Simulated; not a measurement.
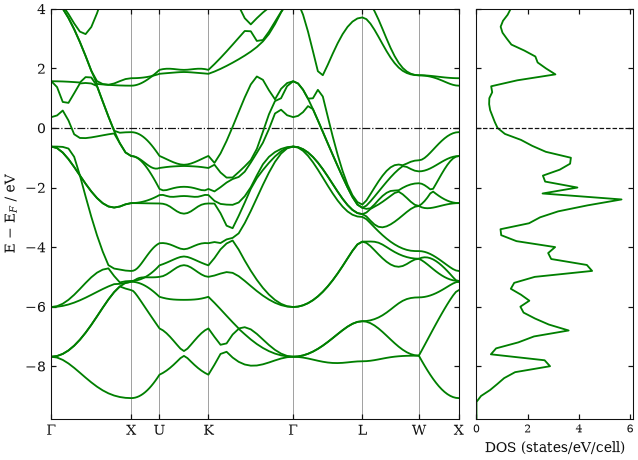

Band structure and density of states. Energies are counted from the Fermi level. The path runs straight from each named point to the next.

Q: Which of these calculations gave it?
A. PIr₂, space group Fm-3m, 3 atoms in the cell; PBE
B. ZrCu, space group P2_1/m (No. 11), 4 atoms in the cell; r2SCAN
C. YbSb, space group Fm-3m (No. 225), 2 atoms in the cell; PBE+SOC

A: A. A metal: 3 bands cross the Fermi level along this path. Bands cross the Fermi level on Γ–X, K–Γ and Γ–L, and not on X–U, U–K, L–W and W–X. At X the nearest levels lie 0.14 eV below and 1.42 eV above the Fermi level. A face-centred cubic lattice: the path Γ–X–U–K–Γ–L–W–X runs through the special points of its Brillouin zone.

Level of theory: DFT, PBE, all-electron LAPW, scalar-relativistic, no spin polarisation, 11×11×11 k mesh.

The cell is at 8 GPa in this functional. Spin-orbit coupling is left out, which matters for Ir.

Run times: 3 timed runs behind this (inputs of 2 to 4 atoms) needed 2.1 to 7 min of wall time each, on one thread of Arm Neoverse V1 (where recorded). Some hosts were shared, and the program was a development build.
